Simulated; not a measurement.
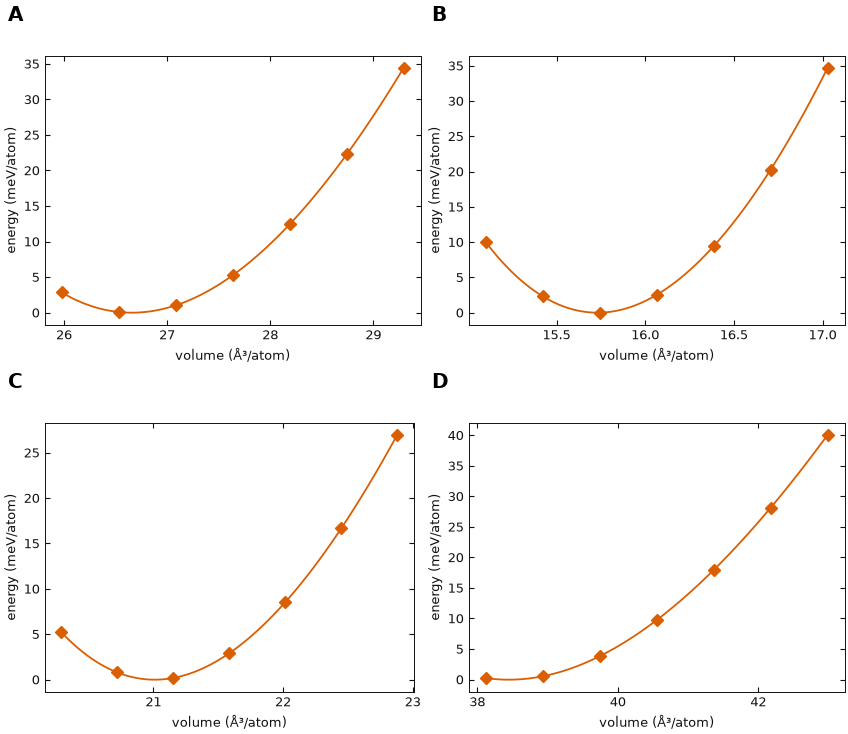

Each panel shows the energy against volume for one of these solids: Cd, P6_3/mmc (No. 194); I, Fmmm (No. 69); SrSi, Cmcm (No. 63); TiAl, Pm-3m (No. 221).

Computed with an electronic-structure code: plane-wave DFT, no spin polarisation; energies at scaled volumes of the given cell, shape and fractions fixed, counted from the fit's minimum, third-order Birch-Murnaghan fit. Level: PBEsol.

> Match the panels to the solids.

A is SrSi (energy from 0.10 meV/atom to 34.43 meV/atom, V0 26.66 Å³/atom, B0 50.1 GPa); B is TiAl (energy from 0.00 meV/atom to 34.70 meV/atom, V0 15.73 Å³/atom, B0 119 GPa); C is Cd (energy from 0.19 meV/atom to 26.95 meV/atom, V0 21.01 Å³/atom, B0 62.9 GPa); D is I (energy from 0.27 meV/atom to 40.02 meV/atom, V0 38.45 Å³/atom, B0 30.4 GPa).

For Cd, limits of the calculation: the atomic fractions, and in a volume scan the shape, are frozen while scaling, which makes layered, chain and framework solids too stiff.

For I, limits of the calculation: the atomic fractions, and in a volume scan the shape, are frozen while scaling, which makes layered, chain and framework solids too stiff.

For SrSi, limits of the calculation: the atomic fractions, and in a volume scan the shape, are frozen while scaling, which makes layered, chain and framework solids too stiff.

Timing: 4 timed runs behind this (PBEsol equation of state) took 6.6 to 28 s of wall time each, on 1 to 2 threads of AMD EPYC 7R13 (Zen 3) or Intel Xeon at 2.3 GHz. The hosts were shared, and the program was a development build.
